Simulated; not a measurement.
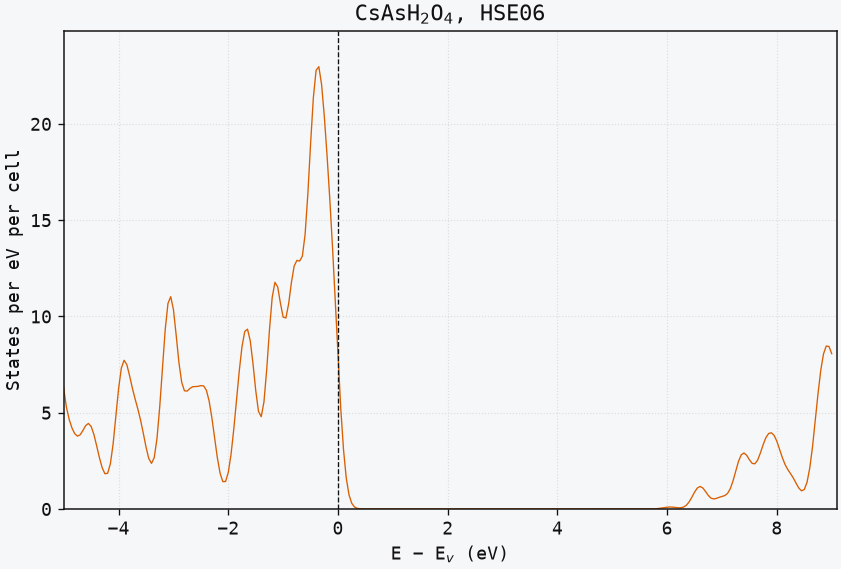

Density of states. Energies are counted from the top of the valence band. The curve is built from the levels of the k mesh with Gaussians 0.3 eV wide, which also blur the band edges.

System: CsAsH₂O₄, space group Fdd2, 16 atoms in the cell.

```cif
data_structure
_symmetry_space_group_name_H-M 'Fdd2'
_symmetry_Int_Tables_number 43
_cell_length_a 11.1847
_cell_length_b 11.6119
_cell_length_c 7.8823
_cell_angle_alpha 90.000
_cell_angle_beta 90.000
_cell_angle_gamma 90.000
_cell_volume 1023.72
loop_
_atom_site_label
_atom_site_type_symbol
_atom_site_symmetry_multiplicity
_atom_site_Wyckoff_symbol
_atom_site_fract_x
_atom_site_fract_y
_atom_site_fract_z
_atom_site_occupancy
Cs1 Cs 8 a 0.25000 0.25000 0.51145 1
H1 H 16 b 0.92852 0.20912 0.62744 1
As1 As 8 a 0.25000 0.25000 0.99196 1
O1 O 16 b 0.63082 0.22346 0.62747 1
O2 O 16 b 0.77690 0.13135 0.38073 1
```

Method: DFT, HSE06, plane waves, PAW, no spin polarisation, 4×4×4 k mesh.

Question: Is there a gap at the Fermi level, and how wide?

Answer: There is a gap; over the k points computed it is 6.06 eV (direct among those points).

Question: Where is the tallest peak of the filled states in the window?

Answer: Within the window shown, the tallest peak of the filled states lies 0.3 eV under the valence-band top, at about 23 states per eV and cell.

Cost: the HSE06 single point behind this (16 atoms in its input) took 3.3 min of wall time on one NVIDIA H100 GPU, with 2 threads of AMD EPYC 7R13 (Zen 3). The host was shared, and the program was a development build.
